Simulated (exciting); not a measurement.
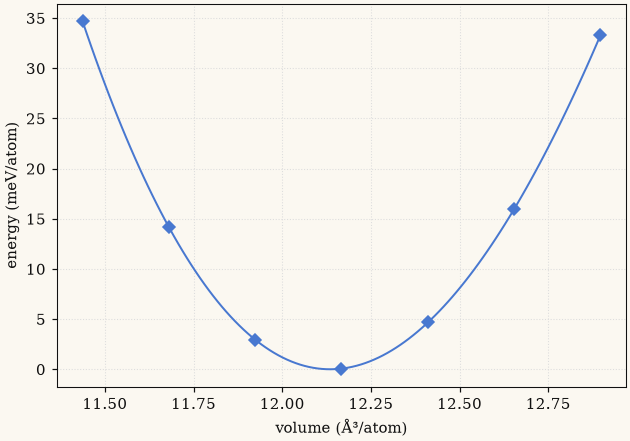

The figure shows the energy against volume.

Calculation (exciting sodium): all-electron LAPW DFT, no spin polarisation; energies at scaled volumes of the given cell, shape and fractions fixed, counted from the fit's minimum, third-order Birch-Murnaghan fit. Level: PBE.

For which of these solids was it computed?
A. ZrN, Fm-3m (No. 225)
B. I, I4/mmm (No. 139)
C. Br, I4/mmm (No. 139)
D. KCl, Fm-3m (No. 225)

A, ZrN: energy from 0.05 meV/atom to 34.68 meV/atom, V0 12.13 Å³/atom, B0 249 GPa. The others give: Br, energy from 0.18 meV/atom to 34.42 meV/atom, V0 30.14 Å³/atom, B0 34.8 GPa; KCl, energy from 0.04 meV/atom to 19.44 meV/atom, V0 32.48 Å³/atom, B0 15.9 GPa; I, energy from 0.18 meV/atom to 16.14 meV/atom, V0 44.93 Å³/atom, B0 22.4 GPa.

For Br, limits of the calculation: the atomic fractions, and in a volume scan the shape, are frozen while scaling, which makes layered, chain and framework solids too stiff.

For I, limits of the calculation: the atomic fractions, and in a volume scan the shape, are frozen while scaling, which makes layered, chain and framework solids too stiff.

Cost: 28 of the runs behind this (PBE equation of state) took 68 s to 7.4 min of wall time each (median 2.8 min), on one thread of Arm Neoverse V1 or Arm Neoverse V2. Launch command: `OMP_NUM_THREADS=1 exciting_smp`. The hosts were shared with other jobs, which can slow a run.
